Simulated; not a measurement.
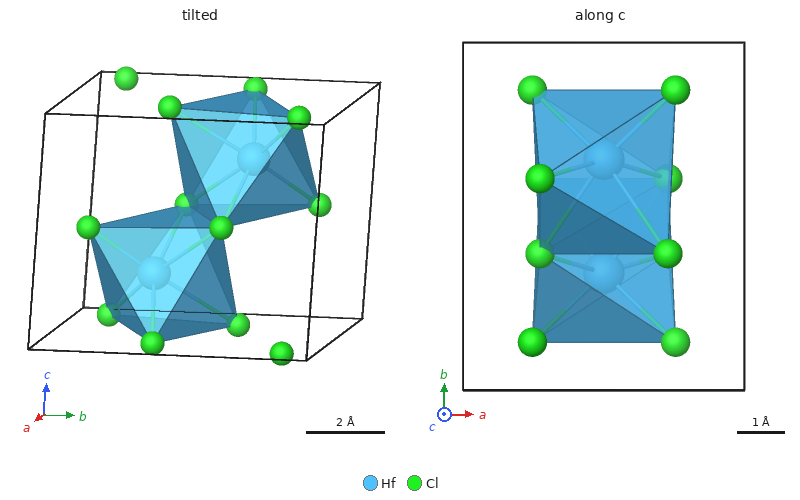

Polyhedral representation of a periodic structure, projected slightly off an axis and along the c axis. The wireframe shows the conventional unit cell.

HfCl$_{4}$, space group P2/c (No. 13), a = 6.344 Å, b = 7.427 Å, c = 6.198 Å, α = 90.00°, β = 108.65°, γ = 90.00°. Its origin is a structure as deposited in the Crystallography Open Database. Earlier steps of the study may have refined or changed the cell and positions. It was run through an electronic-structure code as a DFT input.

This one geometry was computed with an electronic-structure code (DFT, plane waves, PAW) at four levels of theory: r2SCAN, PBE+D3(BJ) with spin-orbit coupling, PBE+D3(BJ) and PBEsol.

> How does the band gap change with the level of theory?

PBEsol: a gap of 3.89 eV, indirect; PBE+D3(BJ) with spin-orbit coupling: a gap of 3.94 eV, indirect; PBE+D3(BJ): a gap of 3.97 eV, indirect; r2SCAN: a gap of 4.38 eV, indirect.

> Collect the results in a table.

| level | cutoff (eV) | k-mesh of the run's cell | gap (eV) | pressure (GPa) |
| --- | --- | --- | --- | --- |
| r2SCAN | 500 | 4×4×4 | 4.38 | 0.0 |
| PBE+D3(BJ) with spin-orbit coupling | 420 | 4×4×4 | 3.94 | -0.1 |
| PBE+D3(BJ) | 420 | 4×4×4 | 3.97 | 0.0 |
| PBEsol | 420 | 4×4×4 | 3.89 | -0.9 |

Gaps are taken on the k-mesh, the band path or extra points of each run.

Wall time of the runs with 10 atoms in the input: PBEsol single point, 2 min; PBE+D3(BJ) single point, 2 min; r2SCAN single point, 3.3 min; PBE+D3(BJ) single point with spin-orbit coupling, 8.9 min. They ran on 2 threads of Arm Neoverse V2. Each time covers all that its run computed. The hosts were shared, so the times are rough. The program was a development build.
